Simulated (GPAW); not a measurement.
# TbO2 (Fm-3m) in GPAW: notebook, part 2 of 2

GPAW 26.7.0.

## (4) Band structure, r2SCAN, collinear spin, ferromagnetic start

File run.py:

```python
from ase.dft.bandgap import bandgap
from ase.io import read, write
from ase.units import GPa
from gpaw import GPAW, PW

atoms = read('TbO2.xyz')
atoms.set_initial_magnetic_moments([6.0, 0.0, 0.0])

calc = GPAW(mode=PW(800),
            xc='MGGA_X_R2SCAN+MGGA_C_R2SCAN',
            kpts={'size': (7, 7, 7), 'gamma': True},
            occupations={'name': 'fermi-dirac', 'width': 0.05},
            nbands=31,
            convergence={'density': 1e-05, 'energy': 1e-05},
            maxiter=150,
            txt='gpaw.txt')
atoms.calc = calc
energy = atoms.get_potential_energy()
forces = atoms.get_forces()
stress = atoms.get_stress()
calc.write('gs.gpw')
write('result.traj', atoms)
print(f'Energy: {energy:.6f} eV')
print('Forces (eV/A):')
print(forces.round(4))
print('Stress (GPa):', (stress / GPa).round(3))
print('Moments:', calc.get_magnetic_moments().round(3))
print('Fermi level:', round(calc.get_fermi_level(), 4), 'eV')
print(f'Gap: {bandgap(calc)[0]:.4f} eV, direct: {bandgap(calc, direct=True)[0]:.4f} eV')

path = atoms.cell.bandpath('GXWKGLUWLK,UX', npoints=80, eps=1e-4)
bs_calc = calc.fixed_density(kpts=path, symmetry='off', nbands=44,
                             convergence={'bands': 'CBM+6.0', 'eigenstates': 1e-6}, txt='bands.txt')
bs = bs_calc.band_structure()
bs.write('bs.json')
print(f'Gap on the path: {bandgap(bs_calc)[0]:.4f} eV')
```

File TbO2.xyz:

```xyz
3
Lattice="0.0000000000 2.6100000000 2.6100000000 2.6100000000 0.0000000000 2.6100000000 2.6100000000 2.6100000000 0.0000000000" Properties=species:S:1:pos:R:3 pbc="T T T"
Tb     0.0000000000      0.0000000000      0.0000000000
O      3.9150000000      3.9150000000      3.9150000000
O      1.3050000000      1.3050000000      1.3050000000
```

Potentials or basis: GPAW PAW data sets (gpaw-data 1.2.1), pw.

On the command line:

```bash
$ OMP_NUM_THREADS=1 python run.py
```

gpaw.txt:

```text
__  _  _
 | _ |_)|_||  |
 |__||  | ||/\| - 26.7.0

Input parameters:
  mode=PW(ecut=800.0),
  convergence={'density': 1e-05, 'energy': 1e-05},
  kpts=MonkhorstPack(size=(7, 7, 7), gamma=True),
  maxiter=150,
  nbands=31,
  occupations=Occupations(name='fermi-dirac', width=0.05),
  xc=XC(name='MGGA_X_R2SCAN+MGGA_C_R2SCAN')

Diagonalizing LCAO Hamiltonian
Converting LCAO to pw mode

                   O

           O

       Tb

Atoms  # Å, Bohr magnetons
|   | symbol |        x |        y |        z |    initial magnetic moments |
|---|--------|----------|----------|----------|-----------------------------|
| 0 |     Tb | 0.000000 | 0.000000 | 0.000000 | ( 0.0000,  0.0000,  6.0000) |
| 1 |      O | 3.915000 | 3.915000 | 3.915000 | ( 0.0000,  0.0000,  0.0000) |
[... 250 lines left out ...]
|          8 |         2.090 |     1.000 |         4.083 |     1.000 |
|          9 |         2.170 |     1.000 |         7.532 |     1.000 |
|         10 |         2.170 |     1.000 |         7.532 |     1.000 |
|         11 |         2.170 |     1.000 |         7.532 |     1.000 |
|         12 |         2.443 |     1.000 |         9.099 |     0.000 |
|         13 |         3.554 |     1.000 |         9.099 |     0.000 |
|         14 |         3.554 |     1.000 |         9.099 |     0.000 |
|         15 |         3.554 |     1.000 |         9.347 |     0.000 |
|         16 |         7.869 |     1.000 |        10.003 |     0.000 |
|         17 |         7.869 |     1.000 |        10.003 |     0.000 |
|         18 |         7.869 |     1.000 |        10.003 |     0.000 |
|         19 |        14.182 |     0.000 |        14.984 |     0.000 |
|         20 |        14.182 |     0.000 |        14.984 |     0.000 |
|         21 |        15.366 |     0.000 |        15.795 |     0.000 |
|         22 |        20.462 |     0.000 |        21.775 |     0.000 |
|        ... |               |           |               |           |
|         30 |        34.871 |     0.000 |        35.687 |     0.000 |

Gap: 0.735 eV
Transition (v -> c):
  (s=0, k=15, n=18, [0.43, 0.43, -0.14]) -> (s=1, k=16, n=12, [0.43, 0.43, 0.00])
Direct/indirect transitions are different
Direct gap: 0.780 eV
Transition at: (s=0->1, k=15, n=18, [0.43, 0.43, -0.14])

Forces  # eV/Ang
|       x |        y |        z |
|---------|----------|----------|
| 0.00000 | -0.00000 |  0.00000 |  # Tb   0
| 0.00000 | -0.00000 | -0.00000 |  # O    1
| 0.00000 | -0.00000 | -0.00000 |  # O    2

Stress tensor  # eV/Ang^3
|         x |         y |         z |
|-----------|-----------|-----------|
| -0.048566 |  0.000000 |  0.000000 |
|  0.000000 | -0.048566 |  0.000000 |
|  0.000000 |  0.000000 | -0.048566 |

# Writing to gs.gpw (mode='')
```

bands.txt:

```text
Diagonalizing LCAO Hamiltonian
Converting LCAO to pw mode
convergence criteria:
- Maximum integral of absolute [eigenst]ate change: 1e-06 eV^2 / valence electron
maximum number of iterations: 150

SCF iterations
|iter     | |      energy | eigst |  dens |  magmom |
[... 87 lines left out ...]
         [0.40277778, 0.40277778, 0.69444444],
         [0.38888889, 0.38888889, 0.72222222],
         [0.375     , 0.375     , 0.75      ],
         [0.625     , 0.25      , 0.625     ],
         [0.59375   , 0.1875    , 0.59375   ],
         [0.5625    , 0.125     , 0.5625    ],
         [0.53125   , 0.0625    , 0.53125   ],
         [0.5       , 0.        , 0.5       ]])),
  maxiter=150,
  nbands=44,
  occupations=Occupations(name='fermi-dirac', width=0.05),
  symmetry=Symmetry(point_group=False, time_reversal=False),
  xc=XC(name='MGGA_X_R2SCAN+MGGA_C_R2SCAN')
```

It took 7.2 min on 1 thread of Arm Neoverse V2, shared host; peak memory 1.3 GiB.

Results:

- Free energy: -43.1771 eV
- Pressure: 7.8 GPa
- Band gap on the k mesh: 0.74 eV, indirect (least direct gap 0.78 eV)
- Band gap along the path: 0.65 eV, direct
- Net moment: 7.00 μB per cell
- Site moments: Tb +6.35; O +0.20 μB

Levels at the corners of the path, in eV from the valence-band top:
Spin up:
```tsv
point	band 17	band 18	band 19	band 20	band 21
Γ	-0.44	-0.44	-0.44	5.88	5.88
X	-1.36	-1.36	0.00	5.51	7.68
W	-1.96	-1.21	-0.19	6.20	7.26
K	-1.93	-1.05	-0.28	5.87	7.44
Γ	-0.44	-0.44	-0.44	5.88	5.88
L	-1.99	-1.27	-1.27	6.57	6.57
U	-1.93	-1.05	-0.28	5.87	7.44
W	-1.96	-1.21	-0.19	6.20	7.26
L	-1.99	-1.27	-1.27	6.57	6.57
K	-1.93	-1.05	-0.28	5.87	7.44
U	-1.93	-1.05	-0.28	5.87	7.44
X	-1.36	-1.36	0.00	5.51	7.68
```
Spin down:
```
point  band 10  band 11  band 12  band 13  band 14  band 15
    Γ    -0.77    -0.77    -0.77     0.79     0.79     0.79
    X    -0.70    -0.70    -0.66     0.65     0.71     0.71
    W    -1.50    -0.76    -0.55     0.69     0.74     0.74
    K    -1.43    -0.82    -0.37     0.70     0.73     0.79
    Γ    -0.77    -0.77    -0.77     0.79     0.79     0.79
    L    -1.66    -1.21    -1.21     0.66     0.73     0.73
    U    -1.43    -0.82    -0.37     0.70     0.73     0.79
    W    -1.50    -0.76    -0.55     0.69     0.74     0.74
    L    -1.66    -1.21    -1.21     0.66     0.73     0.73
    K    -1.43    -0.82    -0.37     0.70     0.73     0.79
    U    -1.43    -0.82    -0.37     0.70     0.73     0.79
    X    -0.70    -0.70    -0.66     0.65     0.71     0.71
```

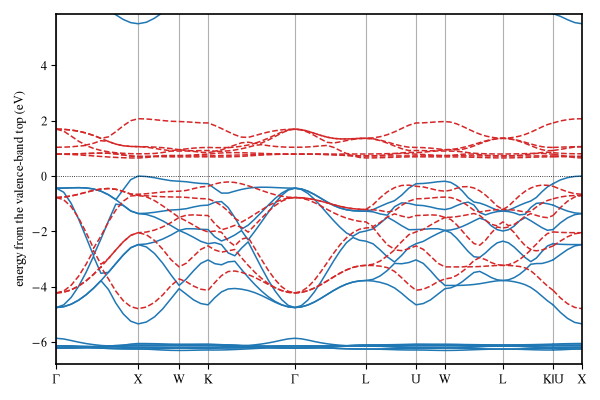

Bands along the path; spin up solid blue, spin down dashed red. Deeper bands lie below the picture.

Caveat: one-centre terms of the f shell are cut off; the magnetic or orbital state may not be the lowest; the PAW data sets were made with another functional, which shifts forces and pressure a little; spin-orbit coupling is left out, which moves the levels of the heavy elements; the mesh misses the band edges, which the band path finds closer together; without U or exact exchange the place of the open f shell is unreliable, which can spoil levels, moments and volumes.

## (5) Band structure, r2SCAN, collinear spin, ferromagnetic start

Edit run.py of step 4 so:

```diff
@@ -1,3 +1,4 @@
+from ase import Atoms
 from ase.dft.bandgap import bandgap
-from ase.io import read, write
+from ase.io import write
 from ase.units import GPa
@@ -5,3 +6,10 @@
 
-atoms = read('TbO2.xyz')
+atoms = Atoms(['Tb', 'O', 'O'],
+              cell=[[0.0, 2.61, 2.61],
+                    [2.61, 0.0, 2.61],
+                    [2.61, 2.61, 0.0]],
+              scaled_positions=[[0.0, 0.0, 0.0],
+                                [0.75, 0.75, 0.75],
+                                [0.25, 0.25, 0.25]],
+              pbc=True)
 atoms.set_initial_magnetic_moments([6.0, 0.0, 0.0])
@@ -30,3 +38,3 @@
 
-path = atoms.cell.bandpath('GXWKGLUWLK,UX', npoints=80, eps=1e-4)
+path = atoms.cell.bandpath('GXWKGLUWLK,UX', npoints=60, eps=1e-4)
 bs_calc = calc.fixed_density(kpts=path, symmetry='off', nbands=44,
```

On the command line:

```bash
$ OMP_NUM_THREADS=1 python run.py
```

Run time: 6.7 min. Hardware: 1 thread of Arm Neoverse V2, shared host; peak memory 1.2 GiB.

The run converged. Its results:

```
Free energy             : -43.1771 eV
Pressure                : 7.8 GPa
Band gap on the k mesh  : 0.74 eV, indirect (least direct gap 0.78 eV)
Band gap along the path : 0.65 eV, direct
Net moment              : 7.00 μB per cell
Site moments            : Tb +6.35; O +0.20 μB
```

Levels at the corners of the path, in eV from the valence-band top:
Spin up:
```
point  band 16  band 17  band 18  band 19  band 20  band 21
    Γ    -4.75    -0.44    -0.44    -0.44     5.88     5.88
    X    -2.48    -1.36    -1.36     0.00     5.51     7.68
    W    -1.96    -1.96    -1.21    -0.19     6.20     7.26
    K    -2.44    -1.93    -1.05    -0.28     5.87     7.44
    Γ    -4.75    -0.44    -0.44    -0.44     5.88     5.88
    L    -2.35    -1.99    -1.27    -1.27     6.57     6.57
    U    -2.44    -1.93    -1.05    -0.28     5.87     7.44
    W    -1.96    -1.96    -1.21    -0.19     6.20     7.26
    L    -2.35    -1.99    -1.27    -1.27     6.57     6.57
    K    -2.44    -1.93    -1.05    -0.28     5.87     7.44
    U    -2.44    -1.93    -1.05    -0.28     5.87     7.44
    X    -2.48    -1.36    -1.36     0.00     5.51     7.68
```
Spin down:
```
point  band 8  band 9  band 10  band 11  band 12  band 13  band 14  band 15  band 16  band 17
    Γ   -4.22   -4.22    -0.77    -0.77    -0.77     0.79     0.79     0.79     1.04     1.70
    X   -2.05   -2.05    -0.70    -0.70    -0.66     0.65     0.71     0.71     0.81     1.06
    W   -3.28   -1.50    -1.50    -0.76    -0.55     0.69     0.74     0.74     0.90     0.95
    K   -2.53   -2.02    -1.43    -0.82    -0.37     0.70     0.73     0.79     0.85     0.92
    Γ   -4.22   -4.22    -0.77    -0.77    -0.77     0.79     0.79     0.79     1.04     1.70
    L   -3.23   -1.88    -1.66    -1.21    -1.21     0.66     0.73     0.73     0.80     1.36
    U   -2.53   -2.02    -1.43    -0.82    -0.37     0.70     0.73     0.79     0.85     0.92
    W   -3.28   -1.50    -1.50    -0.76    -0.55     0.69     0.74     0.74     0.90     0.95
    L   -3.23   -1.88    -1.66    -1.21    -1.21     0.66     0.73     0.73     0.80     1.36
    K   -2.53   -2.02    -1.43    -0.82    -0.37     0.70     0.73     0.79     0.85     0.92
    U   -2.53   -2.02    -1.43    -0.82    -0.37     0.70     0.73     0.79     0.85     0.92
    X   -2.05   -2.05    -0.70    -0.70    -0.66     0.65     0.71     0.71     0.81     1.06
```

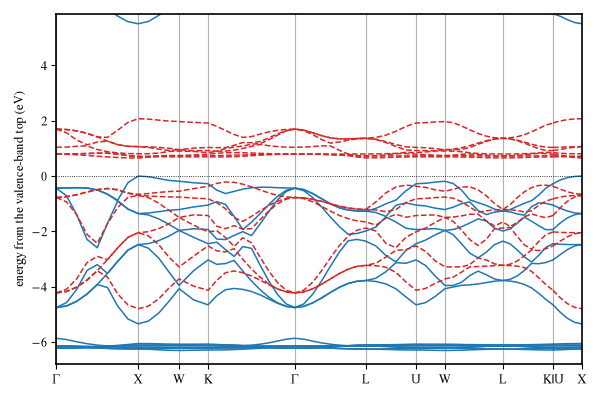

Bands along the path; spin up solid blue, spin down dashed red. Deeper bands lie below the picture.

Caveat: one-centre terms of the f shell are cut off; the magnetic or orbital state may not be the lowest; the PAW data sets were made with another functional, which shifts forces and pressure a little; spin-orbit coupling is left out, which moves the levels of the heavy elements; the mesh misses the band edges, which the band path finds closer together; without U or exact exchange the place of the open f shell is unreliable, which can spoil levels, moments and volumes. The state reached can hang on the start; a lower one may exist.

## (6) Summary

| level | potentials or basis | band points | gap on the mesh (eV) | pressure (GPa) | moment (μB) |
| --- | --- | --- | --- | --- | --- |
| LDA | the program's PAW data sets (release 1.2.1) made for this functional, pw | 80 | 0.20 | 0.9 | 6.97 |
| PBE | GPAW PAW data sets (gpaw-data 1.2.1), pw | 80 | 0.25 | 13.9 | 6.98 |
| r2SCAN | GPAW PAW data sets (gpaw-data 1.2.1), pw | 80 | 0.74 | 7.8 | 7.00 |
| r2SCAN | GPAW PAW data sets (gpaw-data 1.2.1), pw | 60 | 0.74 | 7.8 | 7.00 |

Alike in all rows: task band structure; spin collinear, ferromagnetic start; cell as given; k mesh 7 × 7 × 7; cutoff (eV) 800; smearing fermi-dirac 0.05 eV.

Caveats: one-centre terms of the f shell are cut off; the magnetic or orbital state may not be the lowest; spin-orbit coupling is left out, which moves the levels of the heavy elements; without U or exact exchange the place of the open f shell is unreliable, which can spoil levels, moments and volumes; the PAW data sets were made with another functional, which shifts forces and pressure a little (some runs); the mesh misses the band edges, which the band path finds closer together (some runs).

Absolute energies hang on the potentials; compare differences alone.

## (7) Against experiment

Step 2. Measured gap of TbO2: 2 eV (optical; powder; “Strengths of covalent bonds in LnO2 determined from O K-edge XANES spectra using a Hubbard model”, 2023, pmc:10646950). This calculation gives 0.12 eV (-1.88 eV). So large a miss can be the level of theory's own, or it may mean another phase, state or a wrong row. Spin-orbit coupling on Tb is left out. The value is that of LDA, without temperature or zero-point motion. Semilocal functionals fall short of measured gaps as a rule. The run's magnetic order (collinear spin, ferromagnetic start) needn't be the measured crystal's.

Step 3. A measured gap of TbO2 is 2 eV (optical; powder; “Strengths of covalent bonds in LnO2 determined from O K-edge XANES spectra using a Hubbard model”, 2023, pmc:10646950); the calculated 0.18 eV misses it by -1.82 eV. So large a miss can be the level of theory's own, or it may mean another phase, state or a wrong row. Spin-orbit coupling on Tb is left out. The value is that of PBE, without temperature or zero-point motion. Semilocal functionals fall short of measured gaps as a rule. The run's magnetic order (collinear spin, ferromagnetic start) needn't be the measured crystal's.

Step 4. Measured gap of TbO2: 2 eV (optical; powder; “Strengths of covalent bonds in LnO2 determined from O K-edge XANES spectra using a Hubbard model”, 2023, pmc:10646950). This calculation gives 0.65 eV (-1.35 eV). So large a miss can be the level of theory's own, or it may mean another phase, state or a wrong row. Spin-orbit coupling on Tb is left out. The value is that of r2SCAN, without temperature or zero-point motion. The run's magnetic order (collinear spin, ferromagnetic start) needn't be the measured crystal's.

Step 5. A measured gap of TbO2 is 2 eV (optical; powder; “Strengths of covalent bonds in LnO2 determined from O K-edge XANES spectra using a Hubbard model”, 2023, pmc:10646950); the calculated 0.65 eV misses it by -1.35 eV. So large a miss can be the level of theory's own, or it may mean another phase, state or a wrong row. Spin-orbit coupling on Tb is left out. The value is that of r2SCAN, without temperature or zero-point motion. The run's magnetic order (collinear spin, ferromagnetic start) needn't be the measured crystal's.
